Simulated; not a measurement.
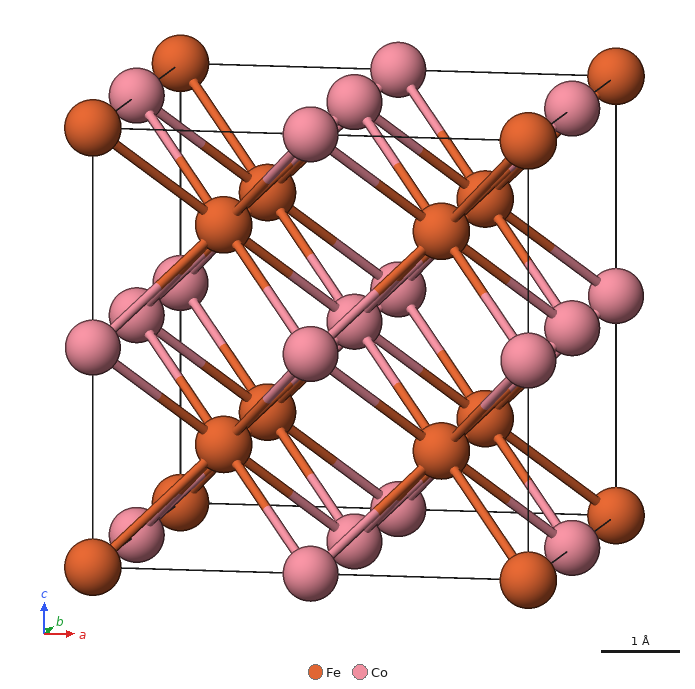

The crystal in a ball-and-stick representation, seen slightly off an axis. The wireframe shows the conventional unit cell.

The box has a = 5.72 Å, b = 5.72 Å, c = 5.72 Å, α = 90.00°, β = 90.00°, γ = 90.00°.

Bond cut-offs: Co–Fe up to 2.77 Å, Fe–Fe up to 2.77 Å (cut-off distances).

The composition is Fe9Co7.

Question: Determine the space group.

Answer: Pm-3m (No. 221), with Fe on 8g, Fe on 1a, Co on 3c, Co on 3d and Co on 1b.

Question: Which atoms are bonded to Co?

Answer: Eight Fe in a cubic arrangement at about 2.5 Å. Some metal-metal contacts may not be counted.

Question: Is the bonded network molecular, chain-like, layered or three-dimensional?

Answer: The bonds build a three-dimensional framework.

Provenance: a structure listed in the Materials Project. The cell was then strained or its atoms displaced on purpose. The atoms were relaxed in a fixed cell with the program, DFT PBEsol, scalar-relativistic, plane waves, PAW.

At this level of theory the run's own cell isn't at rest (stretched, at -11 GPa), so its distances can differ from those at equilibrium, the more so the softer the solid.

Time and hardware: the PBEsol relaxation behind this (16 atoms in its input) needed 40 s of wall time on 4 threads of Intel Xeon 6975P-C (Granite Rapids), with a peak memory of 1.7 GiB. The host was shared, so the time is rough. The program was a development build.
